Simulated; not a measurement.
## Single-point calculation, with input and output: SmP

SmP (Fm-3m, 2 atoms in the cell), computed with DFT, PBE, PAW with the program's default frozen-core files, scalar-relativistic, no spin polarisation.

The structure derives from an entry of the Crystallography Open Database. Its volume is 0.86 times that of the source entry. It belongs to a series of runs on one base structure; here: volume scaled by 0.86, no spin polarisation, PAW files. Figures and captions count atoms from 1; the log counts them from 0 in places.

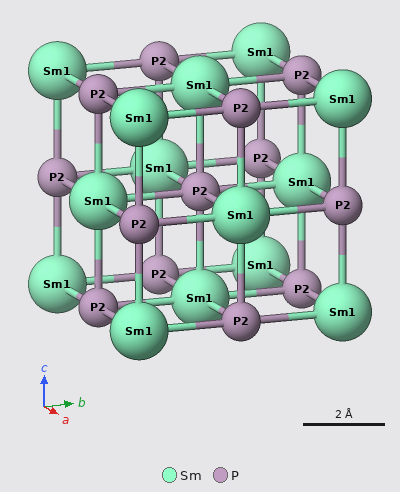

Figure 1. The structure (ball-and-stick view of the cell 4 times as large as that of the calculation, set on its symmetry axes, seen slightly off an axis; atoms are numbered from 1 in the order of the input). Near neighbours in the crystal (not all of them lie inside the picture): Sm has 6 P at 2.74 Å; P has 6 Sm at 2.74 Å.

## Input
```yaml
crystal:
  lattice:
    - [0.0, 2.738789399, 2.738789399]
    - [2.738789399, 0.0, 2.738789399]
    - [2.738789399, 2.738789399, 0.0]
  atoms:
    - { symbol: Sm, position: [0.0, 0.0, 0.0] }
    - { symbol: P, position: [0.5, 0.5, 0.5] }
kpoints:
  mp_grid: { grid: [9, 9, 9] }
scf:
  occupations: { method: fermi_dirac, width: 0.03 }
hamiltonian:
  xc: pbe
  pseudopotentials: { kind: paw }
output:
  forces: true
  stress: true
  eigenvalues: true
  write_density: true
  write_potential: true
  elf: true
  volumetric_format: npy
```

Launch command:
```bash
dft run input.yaml --threads 1 --pin off --max-ram 3072MiB --backend cpu --events-out ev --progress --plain --runs-dir out
```

## What the program printed
```
band count auto-derived: 18 (N_el = 21.0; filled up to band 11; 15 by the electrons, moments and atoms)
Engine: dft, x86_64-unknown-linux-gnu
Pseudopotentials: kind: paw
Pseudopotential: Sm, paw, valence charge 16, recommended cutoff 420 eV (normal), Sm.paw
Pseudopotential: P, paw, valence charge 5, recommended cutoff 420 eV (normal), P.paw
Functional definition: PBE
  parameter kappa = 0.804
  parameter beta = 0.06672455060314922
  exchange = pbe_x(kappa = kappa, mu = beta*pi^2/3)
  correlation = pbe_c(beta = beta)
Crystal: 2 atoms, lattice volume = 41.087 Å³
Basis set: ecut = 420 eV, 821 PW (Γ), exchange–correlation on 54×54×54 points (8 copies of the dense FFT grid, shifted against one another)
Bands: 18, of which v1, the nominal top of the filled ones, is band 11 counted from 1 (10 counted from 0)
Symmetry: 48 space group operations
Space group: Fm-3m (ITA 225), of the structure as read, at distance tolerance 3.5e-5 Å
k-points: 35 of 729
Non-local potential: Sm, projectors of the file, l = 0: 3, l = 1: 2, l = 2: 2, l = 3: 3
Non-local potential: P, projectors of the file, l = 0: 2, l = 1: 2, l = 2: 2
PAW form: soft (Blöchl's): semilocal exchange-correlation on the pseudo side does not see the compensation charge
PAW one-centre angular grid: Sm, 590 points (default); XC on 64 Gauss nodes
PAW one-centre angular grid: P, 110 points (default); XC on 64 Gauss nodes
Initial density: superposition of atomic densities (neutral atoms: chi_scale 0, normalization atom), corrected by the library's trained network
Initial wavefunctions: pseudopotential atomic-orbital guess
Functional: x = pbe(κ = 0.804, μ = 0.2195149727645171), c = pbe(β = 0.06672455060314922)
SCF iter   1: F=—  HF=-8998.143087 eV  |F-HF|=—  |Δ(HF+E_count)|=         —  Δρ=1.42e-2  dr2=7.26e-2  ethr=1.77e-3  ⟨swp⟩=6.1  Hψ=3275  notcnv=0
preconditioner: auto → Kerker (q_TF=auto, 2.440 Å⁻¹)  [metal: Δε(μ)=0.006 eV  Ē_g=9.368 eV  σ=0.030 eV  W_gap=0.05  n_scr=14 (ndim 8)  ℏωp=25.3 eV  f_vac=0.000  D(μ)=38.76/eV (n_scr^D=1470)]
SCF iter   2: F=—  HF=-8998.140978 eV  |F-HF|=—  |Δ(HF+E_count)|=   2.11e-3  Δρ=8.05e-3  dr2=2.24e-2  ethr=3.46e-4  ⟨swp⟩=2.0  Hψ=1016  notcnv=0  defer=2
SCF iter   3: F=—  HF=-8998.144413 eV  |F-HF|=—  |Δ(HF+E_count)|=   3.44e-3  Δρ=2.94e-3  dr2=5.35e-4  ethr=1.07e-4  ⟨swp⟩=2.0  Hψ=730  notcnv=0  defer=2
SCF iter   4: F=—  HF=-8998.145925 eV  |F-HF|=—  |Δ(HF+E_count)|=   1.51e-3  Δρ=1.80e-3  dr2=2.13e-4  ethr=2.55e-6  ⟨swp⟩=2.1  Hψ=900  notcnv=0  defer=2
SCF iter   5: F=—  HF=-8998.147339 eV  |F-HF|=—  |Δ(HF+E_count)|=   1.41e-3  Δρ=1.04e-3  dr2=1.56e-4  ethr=1.01e-6  ⟨swp⟩=2.9  Hψ=1074  notcnv=0  defer=2
SCF iter   6: F=—  HF=-8998.147989 eV  |F-HF|=—  |Δ(HF+E_count)|=   6.50e-4  Δρ=3.05e-4  dr2=5.25e-5  ethr=7.41e-7  ⟨swp⟩=2.9  Hψ=1073  notcnv=0  defer=2
SCF iter   7: F=—  HF=-8998.147991 eV  |F-HF|=—  |Δ(HF+E_count)|=   1.49e-6  Δρ=1.82e-4  dr2=1.24e-5  ethr=2.50e-7  ⟨swp⟩=2.8  Hψ=1055  notcnv=0  defer=2
SCF iter   8: F=—  HF=-8998.147990 eV  |F-HF|=—  |Δ(HF+E_count)|=   1.32e-7  Δρ=3.63e-5  dr2=4.38e-7  ethr=5.89e-8  ⟨swp⟩=1.1  Hψ=635  notcnv=0  defer=2
SCF iter   9: F=-8998.147990 eV  HF=-8998.147990 eV  |F-HF|=6.05e-8  |Δ(HF+E_count)|=   7.79e-8  Δρ=1.20e-5  dr2=2.96e-8  ethr=4.76e-10  ⟨swp⟩=10.6  Hψ=4708  notcnv=0
SCF 1 converged in 9 iterations: F = -8998.147990 eV  dr2 = 2.96e-8
  greatest PAW one-centre occupation: 0.988 electrons in one spin orbital (limit 2), on the Sm atom at site 0 (counted from 0), in its partial waves of l = 0
```

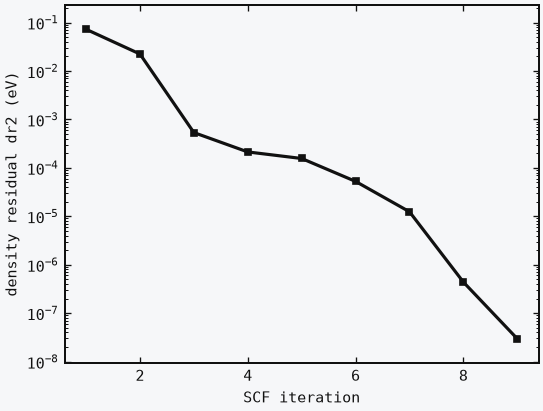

Figure 2. Convergence of the self-consistent field: density residual dr2 against the SCF iteration. The residual falls at every step.

```
SCF converged after 9 iterations
Free energy (F): -8998.147990 eV
Harris-Foulkes:  -8998.147990 eV  (|F-HF|=6.05e-8)
Internal energy: -8998.043388 eV  (E = F + TS)
E sigma→0 (E₀):  -8998.095689 eV
Entropy (-TS):   -0.104603 eV (-52.301 meV/atom)
Fermi energy:    12.562919 eV
--- Per-component energies (eV) ---
  E_band       = 44.520315
  E_kinetic    = 426.871218
  E_local      = -1440.302832  (includes V_loc(G=0)·N_el)
  E_nonlocal   = 401.251119
  E_hartree    = 559.971733
  E_xc         = -248.031504
  E_vxc        = -266.476099  (∫ρ·V_xc dr)
  E_paw        = -6775.200760  (= ΣΔE_a)
  E_vpaw       = -196.772566  (= ΣTr[D̂ρ^β])
  E_aug_tail   = 0.000003  (compensation charges beyond the density's cutoff)
  E_ewald      = -1922.602365
  E_smearing   = -0.104603  (= −TS)
  E_closure    = 0.000000  (closes the sum)
  Σ components = -8998.147990   (vs F -8998.147990, Δ=0.00e0)
--- Forces (eV/Å), atoms counted from 1 ---
  atom   1  Sm    -0.00000000     0.00000000     0.00000000
  atom   2  P      0.00000000    -0.00000000     0.00000000
  max |Σ_I F_I| component: 3.42e-30 eV/Å
--- Stress (GPa, compression-positive) ---
        8.584571       0.000000      -0.000000
        0.000000       8.584571      -0.000000
        0.000000       0.000000       8.584571
  P = ⅓ Tr σ = 8.5846 GPa (85.846 kbar)
--- Band table (eV; the first three rows and the last of 35) ---
  k-point 0: bands = ["-26.3219", "-5.7659", "-5.7659", "-5.7659", "2.2212", "11.6884", "11.6884", "11.6884", "12.5753", "12.6624", "12.6624", "12.6624", "14.4045", "14.4045", "14.4045", "14.5500", "14.5500", "14.5500"]
  k-point 1: bands = ["-26.3157", "-5.8759", "-5.7735", "-5.7735", "2.4566", "11.4037", "11.5639", "11.5639", "12.5633", "12.6235", "12.6235", "12.6632", "13.4828", "13.6282", "13.6282", "14.7999", "14.7999", "15.2227"]
  k-point 2: bands = ["-26.2999", "-6.1369", "-5.7928", "-5.7928", "3.0714", "10.4835", "11.1874", "11.1874", "12.5320", "12.5525", "12.5525", "12.6654", "12.9451", "12.9881", "12.9881", "15.5792", "15.5792", "15.7174"]
  k-point 34: bands = ["-26.2526", "-6.2721", "-6.1649", "-6.0293", "3.6045", "10.1650", "11.0025", "11.0694", "12.4528", "12.4768", "12.5899", "12.5957", "12.6563", "12.7968", "12.8123", "15.9683", "16.8934", "18.4017"]
```

## File rho_z.tsv
```
# z_ang	rho[e/angstrom^3]
# format = dft-planar-average/11
# lattice	0.000000000	2.738789399	2.738789399
# lattice	2.738789399	0.000000000	2.738789399
# lattice	2.738789399	2.738789399	0.000000000
# sites	2
# site	62	0.000000000	0.000000000	0.000000000
# site	15	2.738789399	2.738789399	2.738789399
0.000000	1.030396e0
0.143453	9.946287e-1
0.286906	8.997718e-1
0.430359	7.735549e-1
0.573812	6.421455e-1
0.717265	5.233918e-1
0.860718	4.289744e-1
1.004172	3.643488e-1
1.147625	3.262860e-1
1.291078	3.053708e-1
1.434531	2.926122e-1
1.577984	2.833872e-1
1.721437	2.768453e-1
1.864890	2.734539e-1
2.008343	2.734539e-1
2.151796	2.768453e-1
2.295249	2.833872e-1
2.438702	2.926122e-1
2.582155	3.053708e-1
2.725608	3.262860e-1
2.869062	3.643488e-1
3.012515	4.289744e-1
3.155968	5.233918e-1
3.299421	6.421455e-1
3.442874	7.735549e-1
3.586327	8.997718e-1
3.729780	9.946287e-1
```

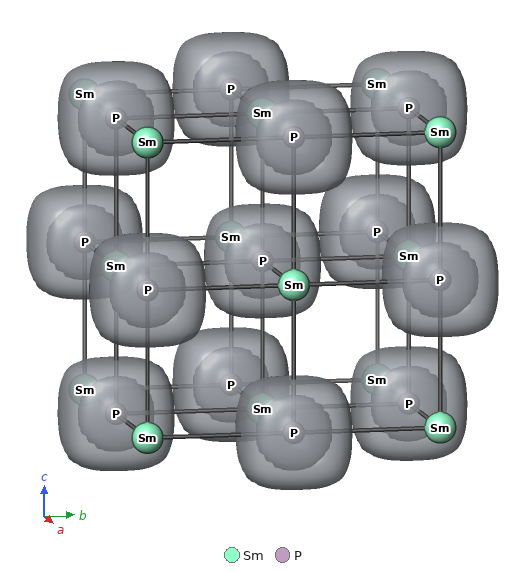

Figure 3. Isosurface of the ELF at 0.75 (grey), seen slightly off an axis. Only the valence region is drawn (cores and ρ < 0.01 e/Å³ removed). Sticks mark near contacts. The outline is the cell set on symmetry axes. Profiles from the grid: Sm–P (2.74 Å): the ELF peaks at about 0.80 in the valence shell of P, 0.9 Å from its nucleus, and drops to about 0.20 between the two atoms; no shared pair; the contact is polar. The fields are those of the smooth PAW valence density.

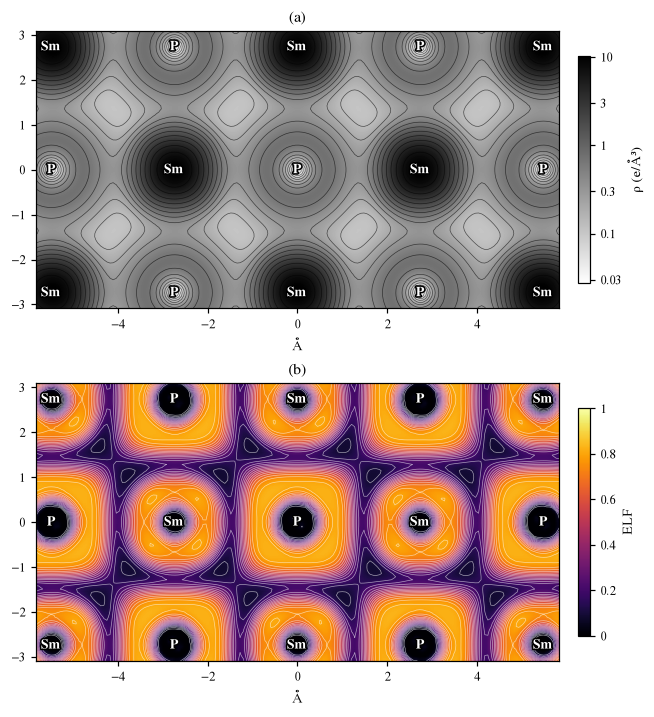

Figure 4. (a) valence pseudo-density; (b) ELF on the (001) plane of the conventional cell. Sm–P (2.74 Å): ρ is about 0.32 e/Å³ halfway; the ELF peaks at about 0.80 in the valence shell of P, 0.9 Å from its nucleus, and drops to about 0.20 between the two atoms (a polar contact without a shared pair, in a metal). Away from the nuclei the density in this plane falls to 0.11 e/Å³ at its lowest. The strong features right at Sm lie inside the PAW spheres (semicore, d or f shells) and say nothing about bonding.

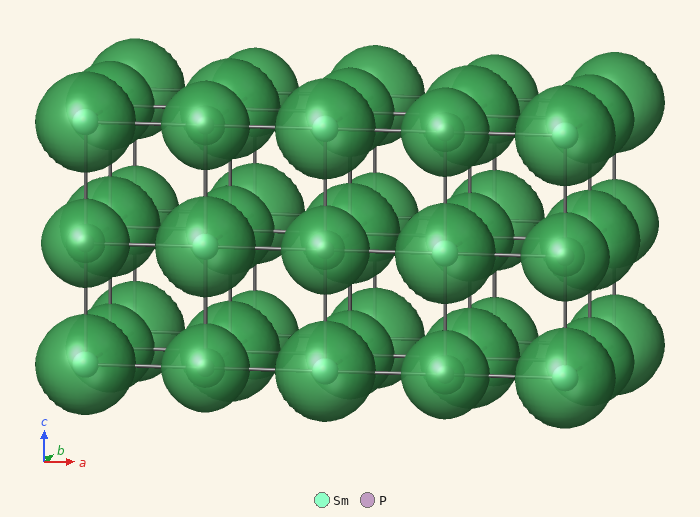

Figure 5. Isosurface of the valence pseudo-density at 0.5 e/Å³ (green), seen slightly off an axis. Sticks mark near contacts. The outline is the cell set on symmetry axes. At this value the density breaks into separate islands; it holds about 70 % of the electrons treated as valence (semicore included). It is pinched off along the Sm–P (2.74 Å) contacts. On the grid the lowest density along these lines, outside the cores, is 0.32 e/Å³ (Sm–P, 2.74 Å).

## Results in brief

```json
{"quantity": "outcome", "value": "converged"}
{"quantity": "space group (tolerance 0.01 Å)", "value": "Fm-3m (225)"}
{"quantity": "electrons treated", "value": "21"}
{"quantity": "free energy", "value": "−8998.1480 eV"}
{"quantity": "Fermi energy", "value": "12.563 eV"}
{"quantity": "pressure", "value": "8.58 GPa"}
{"quantity": "largest force (length of the vector)", "value": "under 0.001 eV/Å"}
{"quantity": "hardware", "value": "1 thread of Intel Xeon @ 2.90GHz (Ice Lake), 16 GiB of memory available, shared host"}
{"quantity": "wall time", "value": "2.4 s"}
{"quantity": "peak memory", "value": "0.5 GiB"}
```

The f shell of Sm is treated without spin polarisation, U or localised f states, so volume, moduli and energies can differ much from those of the real material. The cell is under a pressure of 8.6 GPa at this level, so it is not at its equilibrium volume.
